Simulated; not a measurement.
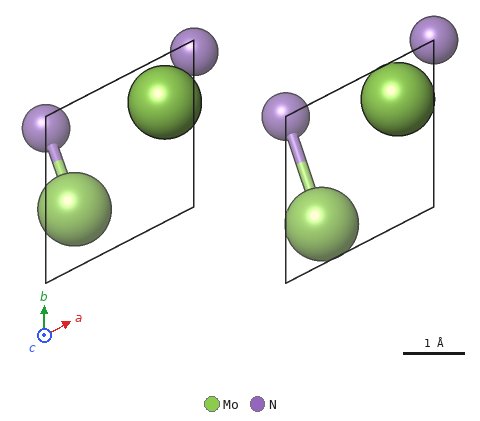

Two geometries of solid Mo2N (set up in P1), drawn at one scale. One is the start of a relaxation, the other its converged end. A ball-and-stick model of the cell of the calculation, reduced to other axes, seen along the c axis. Lengths and directions refer to the drawn axes.

These are results of DFT PBEsol, scalar-relativistic, plane waves, PAW, not measurements. (plane-wave cutoff 420 eV; k-point mesh 12 × 12 × 12; occupations gaussian; smearing width 0.15 eV; no spin polarisation; atoms relaxed in a fixed cell; force threshold 0.01 eV/Å; at most 80 steps)

Question: Which one is relaxed?

Answer: The right one is the relaxed one. Case: all atoms moved at random, sigma 0.15 Å for each component; relaxed back. The atom that moves furthest is a Mo atom (0.29 Å roughly along [1 −3 1]). Largest moves by element: Mo 0.29 Å, N 0.19 Å. The cell doesn't change. Near-neighbour distances that change, for instance: Mo–N 1.690 → 2.127 Å, Mo–Mo 3.170 → 2.807 Å, Mo–Mo 2.802 → 3.136 Å, Mo–Mo 3.054 → 2.807 Å. Among the angles between lasting bonds that change: Mo–N–Mo 78.2° → 95.0°, Mo–N–Mo 164.7° → 180.0°, Mo–N–Mo 167.0° → 180.0°. The space group (tolerance 0.01 Å) goes from P1 (No. 1) to R-3m (No. 166). The energy falls by 571 meV per atom in 4 accepted moves (5 points after the start). Largest force component: 7.9 eV/Å at the start, 0.0053 eV/Å at the end. 1 step only repeated the SCF at the same geometry. Cost: 6.5 min on 1 thread of Arm Neoverse V1, with other jobs on the host, peak memory 0.89 GiB.
